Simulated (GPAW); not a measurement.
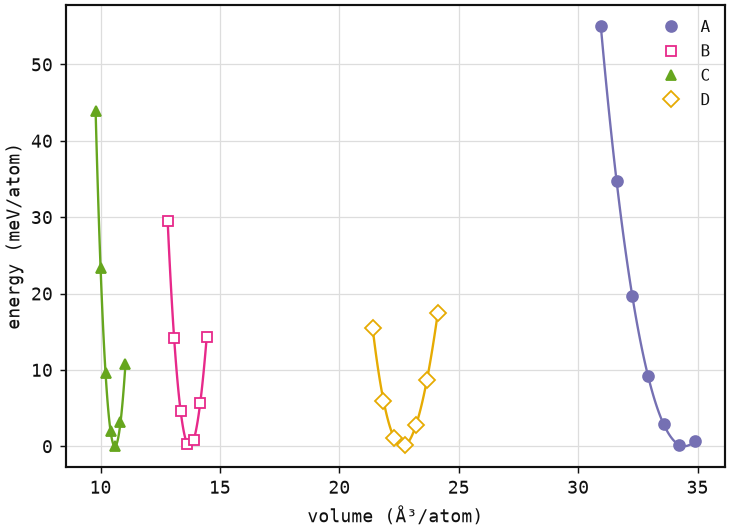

The plot gives the computed energy against volume, with one curve for each compound, for AlN, BAs, CdTe and ZnSe (all in space group F-43m (No. 216)). The labels are replaced by letters.

Method: PAW DFT in plane waves, on a grid or in atomic orbitals, no spin polarisation; energies at scaled volumes of the given cell, shape and fractions fixed, counted from the fit's minimum, third-order Birch-Murnaghan fit (GPAW 26.7.0). Level: PBE with D3.

occupations Fermi–Dirac; smearing width 0.05 eV; potentials GPAW PAW data sets (gpaw data 1.2.1).

### Which letter stands for which compound?

A: CdTe; B: BAs; C: AlN; D: ZnSe.

Cost: 4 timed runs behind this (PBE+D3 equation of state) took 53 to 66 s of wall time each, on one thread of various AMD EPYC, Arm Neoverse and Intel Xeon processors. Shared hosts.
